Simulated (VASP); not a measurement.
# Run report: MgO, molecular dynamics (part 4 of 4)

MgO (Fm-3m, 16 atoms in the cell); Kohn-Sham DFT of a periodic cell, PBE with TS-HI, VASP PAW PBE potentials, materialsproject, no spin polarisation (VASP 6.6.1); cutoff 420 eV, 1×1×1 k-mesh, methfessel-paxton 2 of 0.2 eV. The structure derives from a Materials Project entry. The settings are looser than a standard set-up, so the numbers are not reference values.

Geometry of the input (Å; fractional positions):
```
0.0000  4.1940  4.1940
4.1940  0.0000  4.1940
4.1940  4.1940  0.0000
Mg 0.0000  0.0000  0.0000
Mg 0.0000  -0.0000  0.5000
Mg 0.0000  0.5000  -0.0000
Mg 0.0000  0.5000  0.5000
Mg 0.5000  0.0000  -0.0000
Mg 0.5000  0.0000  0.5000
Mg 0.5000  0.5000  -0.0000
Mg 0.5000  0.5000  0.5000
O  0.2500  0.2500  0.2500
O  0.2500  0.2500  0.7500
O  0.2500  0.7500  0.2500
O  0.2500  0.7500  0.7500
O  0.7500  0.2500  0.2500
O  0.7500  0.2500  0.7500
O  0.7500  0.7500  0.2500
O  0.7500  0.7500  0.7500
```

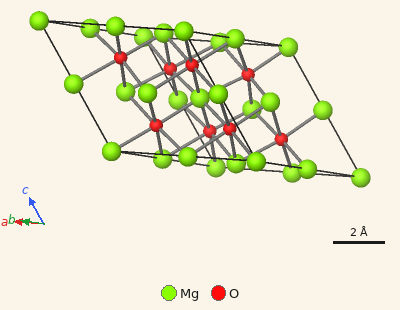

*The geometry at step 14 of the log (ball-and-stick view of the cell of the calculation, seen at an oblique angle).*

CONTCAR:
```
MgO
   1.00000000000000
     0.0000000000000000    4.1940027854000004    4.1940027854000004
     4.1940027854000004    0.0000000000000000    4.1940027854000004
     4.1940027854000004    4.1940027854000004    0.0000000000000000
  Mg              O
     8     8
Direct
    -0.0110870248607515    0.0102306738118321   -0.0008971077763850
     0.0008027353970199    0.0149119892815309    0.5142714060433670
     0.0046432423774670    0.5081812920280263    0.0038339961107481
     0.0189443113499287    0.4874461840772562    0.5109169054970909
     0.4757902348200312   -0.0204383430646611    0.0041386136037287
     0.5286666105102502   -0.0120453839559688    0.4699023066483556
     0.4919762119509608    0.5081492837909005    0.0036285834660925
     0.5074034878602401    0.4957197660075120    0.5048130494398133
     0.2445407396513147    0.2536631553953067    0.2296571621961078
     0.2436456249240050    0.2236408036038676    0.7535386083006509
     0.2481242899855564    0.7281685151786677    0.2693113316383189
     0.2521501120749826    0.7449433342502120    0.7434561157690103
     0.7533063914183783    0.2296177659326655    0.2687928920475302
     0.7484152445209113    0.2981112109291268    0.7321727868038737
     0.7470015168801398    0.7691718490409269    0.2214677091874385
     0.7367796388202056    0.7645997092106593    0.7654895542156652

  0.28352486E-02 -0.19241417E-02 -0.39194256E-02
  0.23096883E-02 -0.29929194E-02 -0.99620560E-04
  0.21478222E-02 -0.97785033E-03 -0.19308094E-02
  0.52265551E-03 -0.69713124E-02  0.65837580E-03
  0.77107742E-02 -0.16325611E-02 -0.15450239E-02
 -0.44895986E-03  0.41871111E-04 -0.67093879E-03
 -0.36404110E-02  0.65087022E-03 -0.17643952E-02
 -0.25438884E-02  0.10358907E-02  0.86370559E-03
 -0.49250171E-02  0.58089355E-03 -0.19629236E-02
 -0.10430930E-03  0.13470584E-01 -0.13785874E-02
  0.34197031E-02  0.19860638E-02  0.52102303E-03
  0.19665684E-02 -0.44159328E-02 -0.81920663E-03
 -0.34239430E-03  0.40839106E-02  0.56287186E-02
 -0.11849210E-02  0.40692922E-02  0.27028149E-02
 -0.68144154E-02 -0.60336150E-02  0.32931808E-02
 -0.55241302E-02  0.56574640E-02  0.47874585E-02

           1
   1.00000000000000
 -0.11828633E+00 -0.10611642E-01 -0.10228108E-01 -0.10786645E+00
  0.98787831E+00  0.10330813E-01  0.99967878E+00
  0.15869335E-03  0.15532278E-01  0.51420183E+00
  0.40404195E-02  0.50832374E+00  0.42036646E-02
  0.18129387E-01  0.48841809E+00  0.51006962E+00
  0.47449215E+00  0.98049135E+00  0.50474395E-02
  0.52864514E+00  0.98781611E+00  0.46993376E+00
  0.49227746E+00  0.50742734E+00  0.34825242E-02
  0.50793323E+00  0.49539596E+00  0.50453030E+00
  0.24496313E+00  0.25277274E+00  0.22937328E+00
  0.24509964E+00  0.22185808E+00  0.75529646E+00
  0.24801549E+00  0.72840155E+00  0.26989368E+00
  0.25129154E+00  0.74560658E+00  0.74326177E+00
  0.75450513E+00  0.22976112E+00  0.26856790E+00
  0.74936386E+00  0.29780704E+00  0.73219443E+00
  0.74748721E+00  0.76947137E+00  0.21954339E+00
  0.73868343E+00  0.76383741E+00  0.76493470E+00
  0.00000000E+00  0.00000000E+00  0.00000000E+00
  0.00000000E+00  0.00000000E+00  0.00000000E+00
  0.00000000E+00  0.00000000E+00  0.00000000E+00
  0.00000000E+00  0.00000000E+00  0.00000000E+00
  0.00000000E+00  0.00000000E+00  0.00000000E+00
  0.00000000E+00  0.00000000E+00  0.00000000E+00
  0.00000000E+00  0.00000000E+00  0.00000000E+00
  0.00000000E+00  0.00000000E+00  0.00000000E+00
  0.00000000E+00  0.00000000E+00  0.00000000E+00
  0.00000000E+00  0.00000000E+00  0.00000000E+00
  0.00000000E+00  0.00000000E+00  0.00000000E+00
  0.00000000E+00  0.00000000E+00  0.00000000E+00
  0.00000000E+00  0.00000000E+00  0.00000000E+00
  0.00000000E+00  0.00000000E+00  0.00000000E+00
  0.00000000E+00  0.00000000E+00  0.00000000E+00
  0.00000000E+00  0.00000000E+00  0.00000000E+00
  0.00000000E+00  0.00000000E+00  0.00000000E+00
  0.00000000E+00  0.00000000E+00  0.00000000E+00
  0.00000000E+00  0.00000000E+00  0.00000000E+00
  0.00000000E+00  0.00000000E+00  0.00000000E+00
  0.00000000E+00  0.00000000E+00  0.00000000E+00
  0.00000000E+00  0.00000000E+00  0.00000000E+00
  0.00000000E+00  0.00000000E+00  0.00000000E+00
  0.00000000E+00  0.00000000E+00  0.00000000E+00
  0.00000000E+00  0.00000000E+00  0.00000000E+00
  0.00000000E+00  0.00000000E+00  0.00000000E+00
  0.00000000E+00  0.00000000E+00  0.00000000E+00
  0.00000000E+00  0.00000000E+00  0.00000000E+00
  0.00000000E+00  0.00000000E+00  0.00000000E+00
  0.00000000E+00  0.00000000E+00  0.00000000E+00
  0.00000000E+00  0.00000000E+00  0.00000000E+00
  0.00000000E+00  0.00000000E+00  0.00000000E+00
```

Trajectory as extended XYZ (Å, eV, eV/Å), 13 of the 30 frames kept, from step=0 to step=29:
```
16
Lattice="0.0000 4.1940 4.1940 4.1940 0.0000 4.1940 4.1940 4.1940 0.0000" Properties=species:S:1:pos:R:3:forces:R:3 step=0 energy=-89.22219 temperature=700.0
Mg    0.0000    0.0000    0.0000    0.0001   0.0000   0.0000
Mg    2.0970    2.0970    0.0000    0.0000   0.0000   0.0000
Mg    2.0970    0.0000    2.0970   -0.0001   0.0000   0.0000
Mg    4.1940    2.0970    2.0970    0.0000   0.0000  -0.0001
Mg    0.0000    2.0970    2.0970    0.0000  -0.0001   0.0000
Mg    2.0970    4.1940    2.0970    0.0000   0.0000   0.0001
Mg    2.0970    2.0970    4.1940    0.0000   0.0001   0.0000
Mg    4.1940    4.1940    4.1940   -0.0001   0.0001   0.0000
O     2.0970    2.0970    2.0970   -0.0001  -0.0001   0.0001
O     4.1940    4.1940    2.0970    0.0001   0.0001   0.0001
O     4.1940    2.0970    4.1940    0.0000   0.0000   0.0001
O     6.2910    4.1940    4.1940   -0.0001   0.0001  -0.0001
O     2.0970    4.1940    4.1940    0.0001  -0.0001   0.0001
O     4.1940    6.2910    4.1940    0.0000  -0.0001  -0.0001
O     4.1940    4.1940    6.2910   -0.0001   0.0000  -0.0001
O     6.2910    6.2910    6.2910    0.0001   0.0002   0.0000
16
Lattice="0.0000 4.1940 4.1940 4.1940 0.0000 4.1940 4.1940 4.1940 0.0000" Properties=species:S:1:pos:R:3:forces:R:3 step=2 energy=-89.19832 temperature=686.9
Mg    4.1936    4.1912    0.0057    0.0849  -0.0292  -0.1481
Mg    2.1069    2.1087    0.0062   -0.0303  -0.1863  -0.0277
Mg    6.2925    4.1972    2.1062    0.0641   0.0155  -0.1557
Mg    4.1932    2.1228    2.1000    0.0112  -0.3511  -0.0509
Mg    8.3705    6.2831    6.2713    0.2258   0.0635   0.2167
Mg    6.2741    4.1944    6.2979    0.0464  -0.0417   0.0028
Mg    2.1077    2.0932    4.1974   -0.1629   0.0779  -0.0905
Mg    4.1984    4.1972    4.1933   -0.1070   0.0448   0.0554
O     2.0976    2.0869    2.1007   -0.1143  -0.0027  -0.0898
O     4.1819    4.1722    2.0849    0.1147   0.2091   0.0201
O     4.1861    2.1032    4.1807    0.1309  -0.0232   0.1071
O     6.2824    4.1997    4.1952    0.0735  -0.1246  -0.0476
O     2.0979    4.1973    4.1780   -0.0377   0.0683   0.1696
O     4.2108    6.2763    4.2138   -0.1459   0.1381  -0.1499
O     4.1999    4.1882    6.2933   -0.1105  -0.0467   0.0544
O     6.3093    6.2831    6.2840   -0.0369   0.1599   0.1308
16
Lattice="0.0000 4.1940 4.1940 4.1940 0.0000 4.1940 4.1940 4.1940 0.0000" Properties=species:S:1:pos:R:3:forces:R:3 step=5 energy=-89.07141 temperature=622.1
Mg    4.1934    4.1870    0.0138    0.2080  -0.0660  -0.3649
Mg    2.1218    2.1255    0.0153   -0.0669  -0.4513  -0.0578
Mg    6.2949    4.2021    2.1195    0.1556   0.0315  -0.3672
Mg    4.1920    2.1604    2.1044    0.0109  -0.8926  -0.1114
Mg    8.3449    6.2714    6.2426    0.5906   0.1484   0.4605
Mg    6.2490    4.1948    6.3083    0.1411  -0.0947  -0.0118
Mg    2.1232    2.0877    4.2023   -0.4207   0.1858  -0.2267
Mg    4.2045    4.2021    4.1924   -0.2626   0.0930   0.1320
O     2.0979    2.0717    2.1058   -0.2639   0.0278  -0.2178
O     4.1644    4.1408    2.0670    0.2653   0.6309   0.0576
O     4.1749    2.1123    4.1613    0.3220  -0.0589   0.2709
O     6.2698    4.2076    4.1966    0.2044  -0.3150  -0.1156
O     2.0990    4.2026    4.1548   -0.0859   0.1632   0.4185
O     4.2351    6.2549    4.2428   -0.3432   0.3403  -0.3203
O     4.2083    4.1792    6.2971   -0.3091  -0.1246   0.1200
O     6.3364    6.2721    6.2742   -0.1572   0.3821   0.3174
16
Lattice="0.0000 4.1940 4.1940 4.1940 0.0000 4.1940 4.1940 4.1940 0.0000" Properties=species:S:1:pos:R:3:forces:R:3 step=7 energy=-88.93577 temperature=553.2
Mg    4.1936    4.1841    0.0185    0.2814  -0.0822  -0.5017
Mg    2.1315    2.1359    0.0213   -0.0878  -0.6087  -0.0772
Mg    6.2969    4.2054    2.1277    0.2077   0.0349  -0.4843
Mg    4.1913    2.1838    2.1071    0.0054  -1.2959  -0.1436
Mg    8.3290    6.2640    6.2242    0.8707   0.2042   0.5961
Mg    6.2325    4.1950    6.3151    0.2247  -0.1202  -0.0437
Mg    2.1328    2.0845    4.2051   -0.5870   0.2471  -0.3119
Mg    4.2081    4.2055    4.1921   -0.3617   0.1055   0.1732
O     2.0973    2.0616    2.1086   -0.3452   0.0502  -0.2843
O     4.1534    4.1215    2.0551    0.3451   0.9724   0.0902
O     4.1683    2.1182    4.1491    0.4330  -0.0776   0.3739
O     6.2620    4.2120    4.1973    0.2849  -0.4208  -0.1493
O     2.0995    4.2065    4.1405   -0.1104   0.2153   0.5788
O     4.2504    6.2416    4.2613   -0.4579   0.4713  -0.4065
O     4.2129    4.1728    6.2999   -0.4442  -0.1811   0.1518
O     6.3541    6.2658    6.2685   -0.2860   0.5027   0.4205
16
Lattice="0.0000 4.1940 4.1940 4.1940 0.0000 4.1940 4.1940 4.1940 0.0000" Properties=species:S:1:pos:R:3:forces:R:3 step=10 energy=-88.68430 temperature=426.0
Mg    4.1949    4.1794    0.0240    0.3686  -0.0919  -0.6769
Mg    2.1459    2.1496    0.0300   -0.1284  -0.8071  -0.1141
Mg    6.3004    4.2105    2.1384    0.2645   0.0146  -0.6193
Mg    4.1902    2.2148    2.1108    0.0014  -1.9381  -0.1740
Mg    8.3079    6.2533    6.1986    1.3091   0.2657   0.7518
Mg    6.2085    4.1948    6.3253    0.3842  -0.1381  -0.1326
Mg    2.1453    2.0803    4.2084   -0.8023   0.3136  -0.4139
Mg    4.2124    4.2110    4.1922   -0.4859   0.0942   0.2161
O     2.0948    2.0468    2.1115   -0.4366   0.1063  -0.3544
O     4.1386    4.0973    2.0378    0.4378   1.5414   0.1462
O     4.1605    2.1267    4.1325    0.5739  -0.0975   0.5030
O     6.2516    4.2166    4.1976    0.3906  -0.5490  -0.1864
O     2.0998    4.2135    4.1218   -0.1330   0.2709   0.7914
O     4.2712    6.2238    4.2871   -0.5992   0.6486  -0.5001
O     4.2179    4.1624    6.3049   -0.6347  -0.2647   0.1909
O     6.3793    6.2587    6.2620   -0.5377   0.6471   0.5531
16
Lattice="0.0000 4.1940 4.1940 4.1940 0.0000 4.1940 4.1940 4.1940 0.0000" Properties=species:S:1:pos:R:3:forces:R:3 step=12 energy=-88.50967 temperature=338.3
Mg    4.1964    4.1761    0.0264    0.4056  -0.0888  -0.7648
Mg    2.1552    2.1573    0.0357   -0.1642  -0.9134  -0.1510
Mg    6.3033    4.2139    2.1445    0.2816  -0.0200  -0.6827
Mg    4.1894    2.2318    2.1129    0.0055  -2.3219  -0.1721
Mg    8.2962    6.2468    6.1829    1.5974   0.2864   0.8288
Mg    6.1932    4.1944    6.3319    0.5190  -0.1331  -0.2184
Mg    2.1522    2.0781    4.2098   -0.9192   0.3402  -0.4600
Mg    4.2144    4.2149    4.1926   -0.5463   0.0684   0.2261
O     2.0919    2.0372    2.1124   -0.4651   0.1619  -0.3805
O     4.1300    4.0856    2.0267    0.4707   1.8894   0.1841
O     4.1570    2.1321    4.1230    0.6312  -0.1036   0.5633
O     6.2458    4.2181    4.1973    0.4459  -0.6056  -0.1924
O     2.0996    4.2190    4.1116   -0.1316   0.2826   0.9093
O     4.2834    6.2138    4.3028   -0.6642   0.7485  -0.5329
O     4.2193    4.1547    6.3088   -0.7411  -0.3009   0.1999
O     6.3945    6.2559    6.2593   -0.7453   0.7095   0.6141
16
Lattice="0.0000 4.1940 4.1940 4.1940 0.0000 4.1940 4.1940 4.1940 0.0000" Properties=species:S:1:pos:R:3:forces:R:3 step=14 energy=-88.35300 temperature=260.3
Mg    4.1986    4.1726    0.0276    0.4205  -0.0795  -0.8258
Mg    2.1644    2.1635    0.0411   -0.2039  -0.9879  -0.1935
Mg    6.3066    4.2173    2.1494    0.2821  -0.0734  -0.7242
Mg    4.1887    2.2452    2.1147    0.0158  -2.6004  -0.1594
Mg    8.2871    6.2406    6.1684    1.8536   0.2998   0.8788
Mg    6.1786    4.1938    6.3381    0.6648  -0.1147  -0.3121
Mg    2.1576    2.0765    4.2105   -1.0081   0.3496  -0.4826
Mg    4.2155    4.2189    4.1934   -0.5824   0.0284   0.2232
O     2.0879    2.0279    2.1124   -0.4724   0.2273  -0.3838
O     4.1225    4.0784    2.0159    0.4822   2.1617   0.2279
O     4.1550    2.1373    4.1147    0.6606  -0.1064   0.6019
O     6.2411    4.2181    4.1965    0.4892  -0.6318  -0.1837
O     2.0990    4.2251    4.1036   -0.1205   0.2745   1.0031
O     4.2940    6.2056    4.3174   -0.7034   0.8241  -0.5442
O     4.2190    4.1463    6.3132   -0.8216  -0.3136   0.1995
O     6.4080    6.2547    6.2581   -0.9591   0.7448   0.6579
16
Lattice="0.0000 4.1940 4.1940 4.1940 0.0000 4.1940 4.1940 4.1940 0.0000" Properties=species:S:1:pos:R:3:forces:R:3 step=17 energy=-88.19235 temperature=182.0
Mg    4.2031    8.3612    4.2209    0.4002  -0.0559  -0.8519
Mg    2.1775    2.1698    0.0487   -0.2710  -1.0408  -0.2768
Mg    6.3125    4.2221    2.1547    0.2396  -0.1921  -0.7493
Mg    4.1876    2.2576    2.1170    0.0485  -2.7471  -0.1260
Mg    8.2789    6.2322    6.1493    2.1227   0.2935   0.9247
Mg    6.1587    4.1925    6.3466    0.8791  -0.0624  -0.4587
Mg    2.1627    2.0750    4.2100   -1.0780   0.3289  -0.4701
Mg    4.2154    4.2249    4.1953   -0.5890  -0.0489   0.1872
O     2.0796    2.0150    2.1106   -0.4328   0.3547  -0.3430
O     4.1133    4.0774    2.0008    0.4621   2.3035   0.3042
O     4.1549    2.1446    4.1050    0.6380  -0.1035   0.6075
O     6.2362    4.2153    4.1945    0.5162  -0.6103  -0.1430
O     2.0977    4.2356    4.0961   -0.0855   0.2248   1.0780
O     4.3068    6.1970    4.3368   -0.7255   0.8898  -0.5386
O     4.2147    4.1321    6.3207   -0.8720  -0.2903   0.1752
O     6.4239    6.2564    6.2592   -1.2459   0.7413   0.6666
16
Lattice="0.0000 4.1940 4.1940 4.1940 0.0000 4.1940 4.1940 4.1940 0.0000" Properties=species:S:1:pos:R:3:forces:R:3 step=19 energy=-88.15042 temperature=163.7
Mg    4.2070    8.3574    4.2188    0.3562  -0.0337  -0.8251
Mg    2.1859    2.1721    0.0533   -0.3236  -1.0353  -0.3438
Mg    6.3169    4.2251    2.1568    0.1837  -0.2922  -0.7396
Mg    4.1870    2.2605    2.1183    0.0796  -2.6315  -0.0966
Mg    8.2776    6.2272    6.1382    2.1818   0.2746   0.9389
Mg    6.1470    4.1916    6.3514    1.0103  -0.0146  -0.5500
Mg    2.1640    2.0747    4.2088   -1.0777   0.2946  -0.4289
Mg    4.2142    4.2289    4.1970   -0.5589  -0.1080   0.1447
O     2.0728    2.0074    2.1084   -0.3773   0.4524  -0.2943
O     4.1086    4.0837    1.9915    0.4315   2.1985   0.3606
O     4.1568    2.1492    4.1003    0.5810  -0.0945   0.5789
O     6.2345    4.2115    4.1927    0.5076  -0.5601  -0.1030
O     2.0965    4.2434    4.0942   -0.0520   0.1786   1.0876
O     4.3132    6.1939    4.3483   -0.7217   0.9053  -0.5238
O     4.2092    4.1216    6.3263   -0.8474  -0.2501   0.1488
O     6.4310    6.2598    6.2619   -1.3686   0.7113   0.6394
16
Lattice="0.0000 4.1940 4.1940 4.1940 0.0000 4.1940 4.1940 4.1940 0.0000" Properties=species:S:1:pos:R:3:forces:R:3 step=22 energy=-88.17904 temperature=184.8
Mg    4.2139    8.3516    4.2131    0.2440   0.0027  -0.7116
Mg    2.1976    2.1724    0.0591   -0.4121  -0.9698  -0.4666
Mg    2.1302    0.0346    2.1578    0.0551  -0.4608  -0.6906
Mg    4.1864    2.2571    2.1200    0.1385  -2.1772  -0.0507
Mg    8.2821    6.2203    6.1242    2.0535   0.2338   0.9477
Mg    6.1323    4.1901    6.3570    1.1834   0.0684  -0.6667
Mg    2.1628    2.0751    4.2057   -1.0126   0.2188  -0.3221
Mg    4.2106    4.2347    4.1999   -0.4678  -0.1984   0.0567
O     2.0606    1.9979    2.1036   -0.2686   0.5878  -0.1918
O     4.1033    4.1031    1.9791    0.3881   1.7744   0.4641
O     4.1623    2.1558    4.0958    0.4496  -0.0840   0.5101
O     6.2341    4.2033    4.1894    0.4620  -0.4417  -0.0357
O     2.0945    4.2560    4.0964    0.0022   0.0724   1.0297
O     4.3197    6.1932    4.3634   -0.6944   0.8741  -0.5125
O     4.1971    4.1046    6.3355   -0.7206  -0.1496   0.0870
O     6.4354    6.2682    6.2690   -1.4084   0.6269   0.5588
16
Lattice="0.0000 4.1940 4.1940 4.1940 0.0000 4.1940 4.1940 4.1940 0.0000" Properties=species:S:1:pos:R:3:forces:R:3 step=24 energy=-88.23923 temperature=221.8
Mg    4.2191    8.3476    4.2077    0.1494   0.0286  -0.5917
Mg    2.2047    2.1707    0.0622   -0.4735  -0.8958  -0.5556
Mg    2.1352    0.0361    2.1570   -0.0565  -0.5721  -0.6433
Mg    4.1862    2.2504    2.1211    0.1829  -1.7607  -0.0145
Mg    4.0953    2.0221    6.1166    1.8301   0.2119   0.9480
Mg    6.1246    4.1892    6.3595    1.2818   0.1285  -0.7221
Mg    2.1599    2.0758    4.2029   -0.9307   0.1609  -0.2278
Mg    4.2073    4.2382    4.2020   -0.3881  -0.2549  -0.0148
O     2.0516    1.9932    2.0998   -0.1661   0.6826  -0.1017
O     4.1010    4.1217    1.9720    0.3444   1.3697   0.5266
O     4.1674    2.1600    4.0943    0.3274  -0.0719   0.4319
O     6.2353    4.1963    4.1871    0.4079  -0.3279   0.0218
O     2.0931    4.2648    4.1011    0.0448  -0.0210   0.9394
O     4.3219    6.1955    4.3720   -0.6532   0.8169  -0.4870
O     4.1866    4.0926    6.3420   -0.5601  -0.0517   0.0342
O     6.4342    6.2758    6.2756   -1.3472   0.5370   0.4662
16
Lattice="0.0000 4.1940 4.1940 4.1940 0.0000 4.1940 4.1940 4.1940 0.0000" Properties=species:S:1:pos:R:3:forces:R:3 step=27 energy=-88.34441 temperature=289.2
Mg    4.2274    8.3417    4.1979   -0.0118   0.0732  -0.3543
Mg    2.2141    2.1654    0.0652   -0.5766  -0.7435  -0.6877
Mg    2.1427    0.0366    2.1540   -0.2516  -0.7110  -0.5558
Mg    4.1865    2.2351    2.1226    0.2539  -1.0995   0.0578
Mg    4.1117    2.0163    6.1079    1.3445   0.2114   0.9310
Mg    6.1168    4.1882    6.3611    1.3890   0.2155  -0.7670
Mg    2.1528    2.0773    4.1980   -0.7578   0.0763  -0.0666
Mg    4.2010    4.2428    4.2052   -0.2540  -0.3344  -0.1262
O     2.0370    1.9891    2.0936    0.0194   0.7930   0.0556
O     4.0989    4.1563    1.9637    0.2629   0.7031   0.6093
O     4.1767    2.1661    4.0939    0.1159  -0.0571   0.2875
O     6.2389    4.1843    4.1838    0.3040  -0.1282   0.1295
O     2.0913    4.2781    4.1124    0.1154  -0.1901   0.7363
O     4.3224    6.2026    4.3830   -0.5675   0.6795  -0.4542
O     4.1681    4.0741    6.3521   -0.2295   0.1251  -0.0681
O     6.4262    6.2898    6.2876   -1.1574   0.3575   0.2812
16
Lattice="0.0000 4.1940 4.1940 4.1940 0.0000 4.1940 4.1940 4.1940 0.0000" Properties=species:S:1:pos:R:3:forces:R:3 step=29 energy=-88.39985 temperature=329.9
Mg    4.2331    8.3377    4.1904   -0.1240   0.1131  -0.1645
Mg    2.2194    2.1602    0.0659   -0.6458  -0.6234  -0.7653
Mg    2.1474    0.0356    2.1508   -0.3913  -0.7714  -0.4915
Mg    4.1871    2.2222    2.1238    0.2982  -0.6975   0.1182
Mg    4.1256    2.0128    6.1037    0.9684   0.2483   0.9034
Mg    6.1143    4.1880    6.3607    1.4287   0.2673  -0.7648
Mg    2.1464    2.0786    4.1945   -0.6154   0.0288   0.0463
Mg    4.1962    4.2452    4.2071   -0.1645  -0.3827  -0.2008
O     2.0270    1.9888    2.0895    0.1605   0.8430   0.1685
O     4.0983    4.1822    1.9598    0.2052   0.2678   0.6512
O     4.1834    2.1701    4.0946   -0.0308  -0.0489   0.1817
O     6.2424    4.1756    4.1818    0.2304   0.0154   0.2026
O     2.0903    4.2867    4.1224    0.1583  -0.3108   0.5699
O     4.3210    6.2096    4.3891   -0.5014   0.5586  -0.4359
O     4.1547    4.0618    6.3588    0.0284   0.2608  -0.1364
O     6.4172    6.3005    6.2968   -1.0059   0.2093   0.1348
```

Run time: the VASP run behind this (16 atoms in its input) needed 12 min (wall time) on one MPI rank of Intel Xeon Platinum 8559C (Emerald Rapids). The command was `mpirun -np 1 vasp_std > vasp.out`. The host was shared with other jobs, which can slow a run.
